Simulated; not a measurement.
## Single-point calculation, with input and output: PtTe₂ (part 2 of 2)

The same run, continued: PtTe₂ (6 atoms in the cell); DFT PBEsol+U+J, scalar-relativistic, plane waves, PAW, U = 4 eV, J = 0.5 eV on Pt atom 3 d; U = 4 eV, J = 0.5 eV on Pt atom 6 d, spin-polarised; cutoff 420 eV, 6×6×4 k-mesh, Gaussian smearing of 0.05 eV, collinear spins. The structure derives from an entry of the Crystallography Open Database. It belongs to a series of runs on one base structure; here: from atoms, default search.

Geometry of the input (Å; fractional positions):
```
4.0180  0.0000  0.0000
-4.0180  6.9594  0.0000
0.0000  0.0000  5.2120
Te 0.3333  0.3333  0.2500
Te 0.6667  0.1667  0.7500
Pt 0.0000  0.0000  0.0000
Te 0.3333  0.8333  0.2500
Te 0.6667  0.6667  0.7500
Pt -0.0000  0.5000  0.0000
```

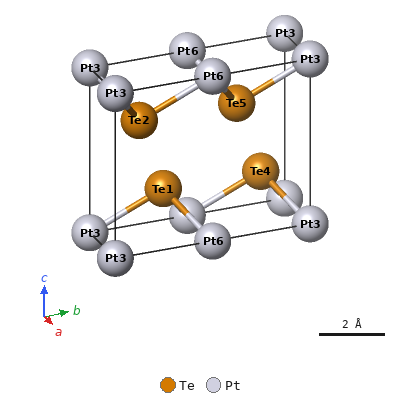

*The structure as given in the input (ball-and-stick view of the cell of the calculation, seen slightly off an axis; atoms are numbered from 1 in the order of the input).*

What the program printed, continued
```
SCF iter   1: F=—  HF=-52367.679070 eV  |F-HF|=—  |Δ(HF+E_count)|=         —  Δρ=9.62e-2 (↑9.62e-2 ↓9.62e-2)  dr2=3.26e0  dr2_m=1.15e1  M=0.000 μB ∫|m|=2.110 μB  β_m=0.30  ethr=3.10e-3  ⟨swp⟩=6.6  Hψ=29031  notcnv=0  defer=277
preconditioner: auto → Kerker (q_TF=auto, 2.562 Å⁻¹)  [metal: Δε(μ)=0.009 eV  Ē_g=10.777 eV  σ=0.050 eV  W_gap=0.10  n_scr=38 (ndim 8)  ℏωp=20.4 eV  f_vac=0.006  D(μ)=2.79/eV (n_scr^D=16)]
spin=Collinear: Kerker preconditioning applied to the charge; magnetization (m = ρ↑ − ρ↓) channel mixes plain (no charge-response kernel on spin).
SCF iter   2: F=—  HF=-52369.771529 eV  |F-HF|=—  |Δ(HF+E_count)|=    2.09e0  Δρ=7.23e-2 (↑7.23e-2 ↓7.23e-2)  dr2=7.10e-1  dr2_m=6.71e0  M=0.000 μB ∫|m|=1.550 μB  β_m=0.30  ethr=3.10e-3  ⟨swp⟩=2.0  Hψ=9232  notcnv=0  defer=836
SCF iter   3: F=—  HF=-52371.215902 eV  |F-HF|=—  |Δ(HF+E_count)|=    1.44e0  Δρ=5.42e-2 (↑5.42e-2 ↓5.42e-2)  dr2=2.83e-1  dr2_m=3.85e0  M=0.000 μB ∫|m|=1.168 μB  β_m=0.30  ethr=7.10e-4  ⟨swp⟩=2.0  Hψ=8806  notcnv=0  defer=1032
SCF iter   4: F=—  HF=-52372.056178 eV  |F-HF|=—  |Δ(HF+E_count)|=   8.40e-1  Δρ=3.98e-2 (↑3.98e-2 ↓3.98e-2)  dr2=2.63e-2  dr2_m=2.12e0  M=0.000 μB ∫|m|=0.959 μB  β_m=0.30  ethr=2.83e-4  ⟨swp⟩=2.4  Hψ=9122  notcnv=0  defer=1044
SCF iter   5: F=—  HF=-52372.543992 eV  |F-HF|=—  |Δ(HF+E_count)|=   4.88e-1  Δρ=2.99e-2 (↑2.99e-2 ↓2.99e-2)  dr2=1.27e-2  dr2_m=1.20e0  M=0.000 μB ∫|m|=0.773 μB  β_m=0.30  ethr=2.63e-5  ⟨swp⟩=2.0  Hψ=9500  notcnv=0  defer=1046
SCF iter   6: F=—  HF=-52372.828129 eV  |F-HF|=—  |Δ(HF+E_count)|=   2.84e-1  Δρ=2.25e-2 (↑2.25e-2 ↓2.25e-2)  dr2=2.90e-2  dr2_m=6.70e-1  M=0.000 μB ∫|m|=0.640 μB  β_m=0.30  ethr=1.27e-5  ⟨swp⟩=2.2  Hψ=13676  notcnv=0  defer=1066
SCF iter   7: F=—  HF=-52372.978323 eV  |F-HF|=—  |Δ(HF+E_count)|=   1.50e-1  Δρ=1.70e-2 (↑1.70e-2 ↓1.70e-2)  dr2=9.73e-4  dr2_m=3.88e-1  M=0.000 μB ∫|m|=0.511 μB  β_m=0.30  ethr=1.27e-5  ⟨swp⟩=2.0  Hψ=11462  notcnv=0  defer=1072
Mixer restart at iter 7: flushing history
spin-set hold released at iteration 7 (site moments contracting): the magnetisation degrees of freedom join the quasi-Newton model from the next iteration; the mixer history was flushed
SCF iter   8: F=—  HF=-52373.071502 eV  |F-HF|=—  |Δ(HF+E_count)|=   9.32e-2  Δρ=1.30e-2 (↑1.30e-2 ↓1.30e-2)  dr2=1.59e-3  dr2_m=2.24e-1  M=0.000 μB ∫|m|=0.414 μB  β_m=0.65  ethr=9.73e-7  ⟨swp⟩=2.5  Hψ=12334  notcnv=0  defer=1074
SCF iter   9: F=—  HF=-52373.209990 eV  |F-HF|=—  |Δ(HF+E_count)|=   1.38e-1  Δρ=9.97e-4 (↑9.97e-4 ↓9.97e-4)  dr2=5.75e-4  dr2_m=1.18e-3  M=0.000 μB ∫|m|=0.068 μB  β_m=0.82  ethr=9.73e-7  ⟨swp⟩=3.5  Hψ=14936  notcnv=0  defer=1074
SCF iter  10: F=—  HF=-52373.212568 eV  |F-HF|=—  |Δ(HF+E_count)|=   2.58e-3  Δρ=4.10e-4 (↑4.10e-4 ↓4.10e-4)  dr2=9.44e-5  dr2_m=2.15e-4  M=0.000 μB ∫|m|=0.028 μB  β_m=0.91  ethr=5.75e-7  ⟨swp⟩=2.0  Hψ=13256  notcnv=0  defer=1078
SCF iter  11: F=—  HF=-52373.213030 eV  |F-HF|=—  |Δ(HF+E_count)|=   4.61e-4  Δρ=5.31e-5 (↑5.31e-5 ↓5.31e-5)  dr2=5.96e-6  dr2_m=2.98e-6  M=0.000 μB ∫|m|=0.003 μB  β_m=0.94  ethr=9.44e-8  ⟨swp⟩=2.2  Hψ=11853  notcnv=0  defer=1078
SCF iter  12: F=—  HF=-52373.213035 eV  |F-HF|=—  |Δ(HF+E_count)|=   5.20e-6  Δρ=1.08e-5 (↑1.08e-5 ↓1.08e-5)  dr2=1.61e-6  dr2_m=3.19e-8  M=-0.000 μB ∫|m|=0.000 μB  β_m=0.97  ethr=5.96e-9  ⟨swp⟩=2.0  Hψ=11546  notcnv=0  defer=1078
SCF iter  13: F=—  HF=-52373.213035 eV  |F-HF|=—  |Δ(HF+E_count)|=   5.11e-8  Δρ=4.56e-6 (↑4.56e-6 ↓4.56e-6)  dr2=3.23e-7  dr2_m=2.77e-9  M=0.000 μB ∫|m|=0.000 μB  β_m=0.98  ethr=1.61e-9  ⟨swp⟩=3.0  Hψ=10906  notcnv=0  defer=1078
iter 14 did not close the SCF: its close was put off for a magnetic moment that had not settled (scf_convergence_deferred on its scf_iter line)
SCF iter  14: F=-52373.213035 eV  HF=-52373.213035 eV  |F-HF|=5.42e-9  |Δ(HF+E_count)|=   2.50e-8  Δρ=1.41e-6 (↑1.41e-6 ↓1.41e-6)  dr2=1.72e-8  dr2_m=8.73e-10  M=-0.000 μB ∫|m|=0.000 μB  β_m=0.99  ethr=1.00e-10  ⟨swp⟩=16.5  Hψ=54791  notcnv=0
SCF iter  15: F=-52373.213035 eV  HF=-52373.213035 eV  |F-HF|=6.55e-10  |Δ(HF+E_count)|=  4.87e-10  Δρ=4.95e-7 (↑4.95e-7 ↓4.95e-7)  dr2=2.19e-9  dr2_m=6.90e-11  M=-0.000 μB ∫|m|=0.000 μB  ethr=1.72e-11  ⟨swp⟩=5.5  Hψ=37436  notcnv=0
SCF 1 converged in 15 iterations: F = -52373.213035 eV  dr2 = 2.19e-9
  greatest PAW one-centre occupation: 1.000 electrons in one spin orbital (limit 2), on the Pt atom at site 2 (counted from 0), in its partial waves of l = 0
WARN: the starting moments were not kept: the SCF closed with an absolute magnetisation of 1.0e-5 μB, where they sum to 8 μB in size (2 sites). That is at most 0.1 of that sum. Measured as dr2_m measures the in/out step, that magnetisation stands 1.3e-11 eV from none, at or under the dr2_threshold of 1.0e-7 eV: it is no larger than a step whose dr2_m would equal this threshold. The system may hold no moment; this SCF shows only that its start led to no more than that. To try another start: raise the starting moments (crystal.atoms[].spin, magnetization.per_species, magnetization.initial_magnetization, or on a non-collinear deck that types none of these the spinor_matrix: blocks that start its atoms; where the total moment is fixed, keep their sum and leave initial_magnetization as it is; typed ones take the place of any that the run laid by itself, positive ones on a crystal's lanthanoids without a Hubbard term where scf.initial_density.shell_occupations: [] is typed) or, if the notice of its spin-set hold's release reads "site moments contracting" or "site moments show no strong build", lengthen the hold (scf.mixing.spin_hold: { on: { confirm: 4 } }). Each may lead to a state that holds a moment. A second SCF, from the converged charge density, with the starting moments and any scf.initial_density.shell_occupations laid on it anew, would have followed, and was not run: the deck does not ask for one (magnetization.retry_lost_moments is false, the default). To let it run, set magnetization.retry_lost_moments: true and run the deck again, where that key's refused combinations let it; where memory then withholds it, that run's warning says so.
SCF converged after 15 iterations
Magnetization: -0.0000 μB (50.0000 up, 50.0000 down)
Absolute magnetization: 0.0000 μB (∫|ρ↑−ρ↓|, with the PAW one-centre terms)
Spin contamination: 0.0000 ħ² per cell (⟨S²⟩ above its minimum at these occupations)
Per-site moments (μB) at R_I (Å): [(6.020182226243346e-7, 1.0975328536780848), (-6.025588791241241e-7, 1.0975328537406583), (5.996440658133604e-7, 1.0975328537406583), (-6.025588789472981e-7, 1.0975328537406583), (6.020182224497836e-7, 1.0975328536780848), (-6.003372012472357e-7, 1.0975328536780848)]
Free energy (F): -52373.213035 eV
Harris-Foulkes:  -52373.213035 eV  (|F-HF|=6.55e-10)
Internal energy: -52373.210207 eV  (E = F + TS)
E sigma→0 (E₀):  -52373.211621 eV
Entropy (-TS):   -0.002828 eV (-0.471 meV/atom)
Fermi energy:    13.692507 eV
--- Per-component energies (eV) ---
  E_band       = -1415.079519
  E_kinetic    = 2012.346361
  E_local      = -9145.475429  (includes V_loc(G=0)·N_el)
  E_nonlocal   = -824.793221
  E_hartree    = 4852.367150
  E_xc         = -1019.296118
  E_vxc        = -1028.354922  (∫ρ·V_xc dr)
  E_hubbard    = 2.704466  (on-site DFT+U / exact-exchange correction)
  E_vhub       = -26.321850  (the Hubbard potential's part of the band-sum identity)
  E_paw        = -36974.299001  (= ΣΔE_a)
  E_vpaw       = -2107.211493  (= ΣTr[D̂ρ^β])
  E_aug_tail   = -0.000287  (compensation charges beyond the density's cutoff)
  E_ewald      = -11278.837349
  E_core_change = 2.073223  (= ΣΔE_core)
  E_smearing   = -0.002828  (= −TS)
  E_closure    = 0.000000  (closes the sum)
  Σ components = -52373.213035   (vs F -52373.213035, Δ=0.00e0)
--- DFT+U+J on-site energies (Liechtenstein; fll double counting; per corrected site; eV) ---
  site 2 (l=d): U=4.0000  J=0.5000  Tr N=9.0659  E_int=139.595773  E_dc=138.243540  E_U=1.352233
  site 5 (l=d): U=4.0000  J=0.5000  Tr N=9.0659  E_int=139.595775  E_dc=138.243542  E_U=1.352233
--- Forces (eV/Å), atoms counted from 1 ---
  atom   1  Te    -0.00000000     0.03479889     0.75643186
  atom   2  Te     0.00000000    -0.03479900    -0.75643185
  atom   3  Pt     0.00000000     0.00000000     0.00000000
  atom   4  Te    -0.00000000     0.03479900     0.75643185
  atom   5  Te     0.00000000    -0.03479889    -0.75643186
  atom   6  Pt     0.00000000     0.00000000     0.00000000
  max |Σ_I F_I| component: 1.11e-16 eV/Å
--- Stress (GPa, compression-positive) ---
        3.992030       0.000000       0.000000
        0.000000       3.626818      -0.091529
        0.000000      -0.091529       2.269427
  P = ⅓ Tr σ = 3.2961 GPa (32.961 kbar)
--- Band table (eV; the first three rows and the last of 112) ---
  k-point 0 ↑: bands = ["-84.8567", "-84.8567", "-39.1525", "-39.1489", "-39.1386", "-39.1376", "-39.0190", "-39.0187", "-23.8304", "-23.8287", "-23.8269", "-23.8260", "-23.8190", "-23.8166", "-23.8144", "-23.8134", "-23.8107", "-23.8091", "-23.8086", "-23.8083", "-23.8080", "-23.8066", "-23.8047", "-23.8047", "-23.8014", "-23.8009", "-23.8001", "-23.7977", "-0.4847", "1.5058", "1.6718", "3.0158", "6.4840", "6.5879", "7.1628", "7.1640", "7.9381", "7.9405", "8.7322", "8.7332", "8.9173", "9.0790", "9.9019", "10.2606", "10.3250", "10.3746", "10.5205", "13.2363", "13.2407", "13.8678", "14.8016", "14.8018", "15.1173", "16.2997", "16.4684", "17.5043", "18.1521", "19.1141", "19.5459", "19.6774", "19.7018", "19.7026", "23.0150", "23.4137", "23.4177"]
  k-point 1 ↑: bands = ["-84.8567", "-84.8567", "-39.1525", "-39.1489", "-39.1386", "-39.1376", "-39.0190", "-39.0187", "-23.8274", "-23.8264", "-23.8258", "-23.8241", "-23.8197", "-23.8162", "-23.8139", "-23.8129", "-23.8121", "-23.8121", "-23.8112", "-23.8111", "-23.8088", "-23.8077", "-23.8041", "-23.8032", "-23.8015", "-23.8002", "-23.7993", "-23.7986", "-0.2244", "1.4512", "1.8391", "2.2133", "6.3290", "7.1970", "7.1981", "7.3575", "7.8219", "7.8987", "8.7088", "8.7099", "8.9145", "9.0739", "9.2024", "9.8163", "10.6360", "10.6661", "11.9040", "12.8951", "12.8986", "13.8377", "14.9973", "15.1834", "15.3674", "15.3683", "16.9361", "17.0263", "17.9663", "19.0017", "19.3470", "19.3478", "21.2628", "21.9566", "22.0332", "22.2310", "22.2324"]
  k-point 2 ↑: bands = ["-84.8567", "-84.8567", "-39.1524", "-39.1489", "-39.1386", "-39.1376", "-39.0190", "-39.0188", "-23.8248", "-23.8220", "-23.8214", "-23.8205", "-23.8196", "-23.8192", "-23.8185", "-23.8155", "-23.8143", "-23.8141", "-23.8128", "-23.8095", "-23.8090", "-23.8079", "-23.8041", "-23.8038", "-23.8022", "-23.7995", "-23.7992", "-23.7982", "0.2203", "1.3794", "1.4346", "1.9771", "6.0589", "7.2321", "7.2333", "7.7235", "7.9607", "8.1021", "8.6032", "8.6861", "8.6873", "8.9133", "9.0919", "9.7645", "11.1562", "11.4526", "12.2200", "12.6414", "12.6445", "12.9906", "14.2638", "15.0625", "15.9470", "15.9480", "17.8539", "18.0155", "18.0835", "18.8680", "18.8707", "19.6594", "20.1227", "20.6668", "20.9047", "21.6434", "21.6439"]
  k-point 55 ↓: bands = ["-84.8567", "-84.8567", "-39.1505", "-39.1505", "-39.1405", "-39.1405", "-39.0188", "-39.0188", "-23.8242", "-23.8242", "-23.8217", "-23.8217", "-23.8189", "-23.8189", "-23.8177", "-23.8177", "-23.8108", "-23.8108", "-23.8073", "-23.8073", "-23.8053", "-23.8053", "-23.8048", "-23.8048", "-23.8026", "-23.8026", "-23.7992", "-23.7992", "1.6619", "1.6619", "1.6671", "1.6671", "6.8653", "6.8653", "6.9404", "6.9404", "8.3822", "8.3822", "8.6796", "8.6796", "8.6861", "8.6861", "9.0253", "9.0253", "10.4145", "10.4145", "10.5077", "10.5077", "11.1764", "11.1764", "15.5887", "15.5887", "15.7594", "15.7594", "18.9243", "18.9243", "19.5272", "19.5272", "21.0454", "21.0454", "21.0835", "21.0835", "21.6459", "21.6459", "22.1090"]
Occupation matrices written to [file]
--- Löwdin populations: 6 sites ---
  site symbol       q [e]    m [muB]
     0     Te     15.9309     0.0000
     1     Te     15.9309    -0.0000
     2     Pt     17.8805     0.0000
     3     Te     15.9309    -0.0000
     4     Te     15.9309     0.0000
     5     Pt     17.8805    -0.0000
  spilling = 0.005154 (of n_electrons = 100.000000)
--- Occupation matrices: 2 shells (run DFT+U table (all-electron-ortho-atomic); ε = 9.06e-4) ---
  Pt2 d_5D: site group D3d (-3m); on the run's cell C2h (2/m)
  Pt2 d_5D up     Tr n = 4.5330  λ = 0.799 0.803 0.976 0.977 0.977  [yz 0.61 Eg(1.00)/Ag(1.00) | xz 0.60 Eg(1.00)/Bg(1.00) | z2 0.98 A1g(0.98)/Ag(1.00) | 2× xy 0.30 Eg(0.99)/Ag(0.50)]
  Pt2 d_5D dn     Tr n = 4.5330  λ = 0.799 0.803 0.976 0.977 0.977  [yz 0.61 Eg(1.00)/Ag(1.00) | xz 0.60 Eg(1.00)/Bg(1.00) | z2 0.98 A1g(0.98)/Ag(1.00) | 2× xy 0.30 Eg(0.99)/Ag(0.50)]
  Pt5 d_5D: site group D3d (-3m); on the run's cell C2h (2/m)
  Pt5 d_5D up     Tr n = 4.5330  λ = 0.799 0.803 0.976 0.977 0.977  [yz 0.61 Eg(1.00)/Ag(1.00) | xz 0.60 Eg(1.00)/Bg(1.00) | z2 0.98 A1g(0.98)/Ag(1.00) | 2× xy 0.30 Eg(0.99)/Ag(0.50)]
  Pt5 d_5D dn     Tr n = 4.5330  λ = 0.799 0.803 0.976 0.977 0.977  [yz 0.61 Eg(1.00)/Ag(1.00) | xz 0.60 Eg(1.00)/Bg(1.00) | z2 0.98 A1g(0.98)/Ag(1.00) | 2× xy 0.30 Eg(0.99)/Ag(0.50)]
  Tr n, λ and their labels are of the run-group-symmetrised matrices; stabiliser: 16 of 16 elements of G0×{1,Θ} (closed), max defect 3.2e-6 at τ = 1.9e-4
```

Results in brief

- outcome: converged
- space group (tolerance 0.01 Å): P-3m1 (164)
- electrons treated: 100
- free energy: −52373.2130 eV
- Fermi energy: 13.693 eV
- gap on the k-point mesh: none (metallic)
- net moment of the cell: 0.00 μB
- integrated absolute moment: 0.00 μB
- pressure: 3.30 GPa
- largest force (length of the vector): 0.757 eV/Å
- hardware: 4 threads of Arm Neoverse V1, 24 GiB of memory available, shared host
- wall time: 36 s (CPU time 2.3 min)
- peak memory: 1.2 GiB

Remarks

Notes on the run: starting moments were lost or changed. Spin–orbit coupling is left out, which matters for Pt.
